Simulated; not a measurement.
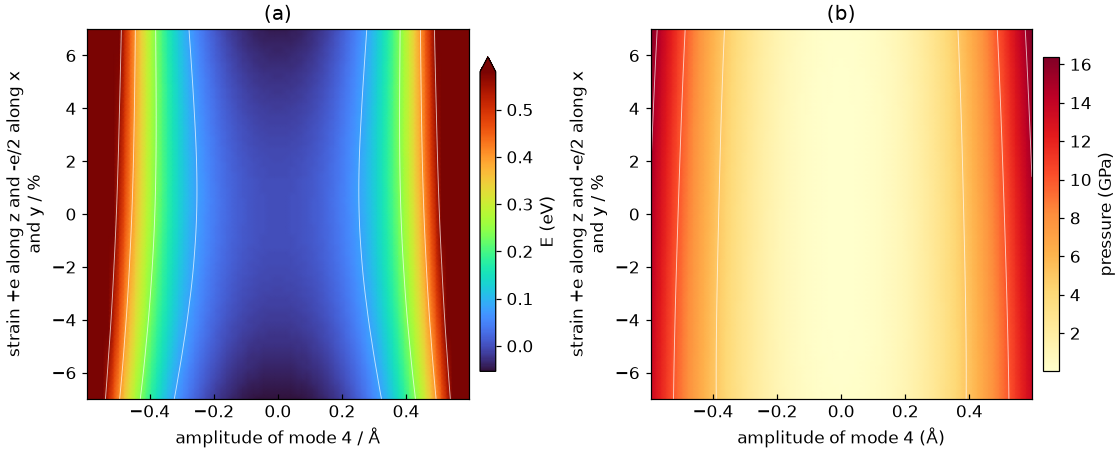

Cu3Sb (Fm-3m, No. 225; 4 atoms in the cell). 
- The energy is mapped over a normal mode and a strain (zone-centre modes of the 4-atom cell of this scan) (x, y and z along the cube axes).
- Coordinates scanned: (1) amplitude of mode 4 (70 cm⁻¹), largest displacement in the unstrained cell; (2) strain +e along z and -e/2 along x and y.
- Nothing is relaxed (the pattern is fixed in fractional coordinates).
- The scan uses a 5 × 5 grid; 15 points were computed and 10 follow by symmetry.
- Points are written as (first, second).
- All energies are given in eV per cell relative to the relaxed high-symmetry cell.
- Computed with an electronic-structure code, DFT PBE, scalar-relativistic, plane waves, PAW. Settings: cutoff 520 eV, k-mesh 12×12×12, gaussian smearing 0.15 eV, no spin polarisation.

Panel (a) is the energy and panel (b) the computed pressure on the same grid.

The picture shows a smooth colour map with a few white contour lines, one colour for all values above the top of the scale. Between grid points the surface is interpolated.

**How does the pressure vary over the map, and what is it at the lowest grid point?**

It runs from 0.0 GPa at (0.000 Å, 0.0 %) to 16.4 GPa at (−0.595 Å, 7.0 %). At the lowest grid point, (0.000 Å, −7.0 %), it is 0.1 GPa. That point lies on the edge of the scan.

Run time: the run behind this (4 atoms in its input) took 8.4 min of wall time on 2 threads of Arm Neoverse V2. Command: `dft run input.yaml --threads 2 --pin off --max-ram 4096MiB --backend cpu --events-out ev --progress --plain --runs-dir out`. The host was shared, so the time is rough. The program was a development build.
